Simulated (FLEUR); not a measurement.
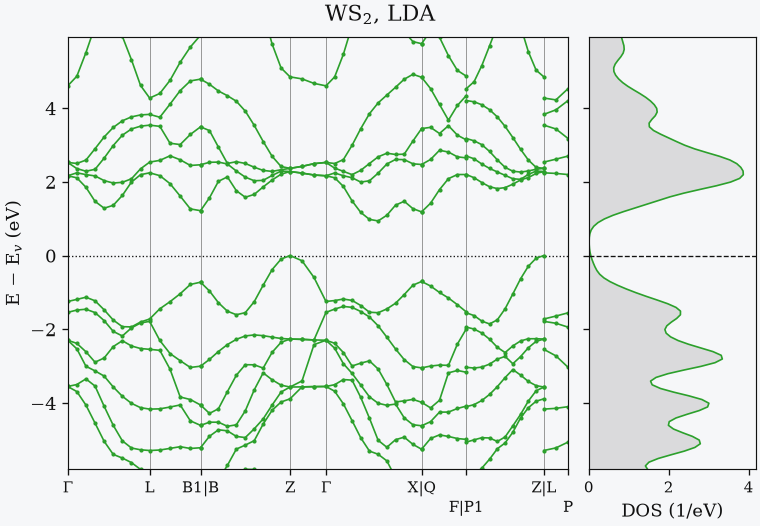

Band structure and density of states. Energies are counted from the top of the valence band. The DOS curve is built from the levels of the k mesh with Gaussians 0.55 eV wide, which also blur the band edges; ripples of that width can come from the mesh.

### Which Bravais lattice do the labels of the path belong to?

A rhombohedral lattice: the path Γ–L–B1|B–Z–Γ–X|Q–F|P1–Z|L–P runs through the special points of its Brillouin zone.

System: WS2, space group R3m, 3 atoms in the primitive cell.

```cif
data_structure
_symmetry_space_group_name_H-M 'P 1'
_symmetry_Int_Tables_number 1
_cell_length_a 6.4274
_cell_length_b 6.4274
_cell_length_c 6.4274
_cell_angle_alpha 28.443
_cell_angle_beta 28.443
_cell_angle_gamma 28.443
_cell_volume 53.23
loop_
_atom_site_label
_atom_site_type_symbol
_atom_site_fract_x
_atom_site_fract_y
_atom_site_fract_z
_atom_site_occupancy
W1 W 0.00000 0.00000 0.00000 1
S1 S 0.58100 0.58100 0.58100 1
S2 S 0.75030 0.75030 0.75030 1
```

Level of theory: LDA, all-electron, no spin polarisation, no spin-orbit coupling, 10×10×10 k mesh; code FLEUR MaX-R8.1 (later development tree).

### Metal, semiconductor or insulator, and what is the gap?

A semiconductor. The gap along this path is 0.94 eV and indirect, from the valence-band top at Z to the conduction-band bottom between Γ and X; the smallest direct gap is 1.89 eV, at X.

Spin-orbit coupling is left out, which matters for W. LDA, GGA and most meta-GGA functionals understate gaps. In reduced coordinates of the cell that was run, L is (0.5, 0, 0), B1 is (0.5, 0.181, −0.181), B is (0.819, 0.5, 0.181), Z is (0.5, 0.5, 0.5), X is (0.341, 0, −0.341), Q is (0.659, 0.341, 0), F is (0.5, 0.5, 0), P1 is (0.659, 0.659, 0.181) and P is (0.819, 0.341, 0.341).
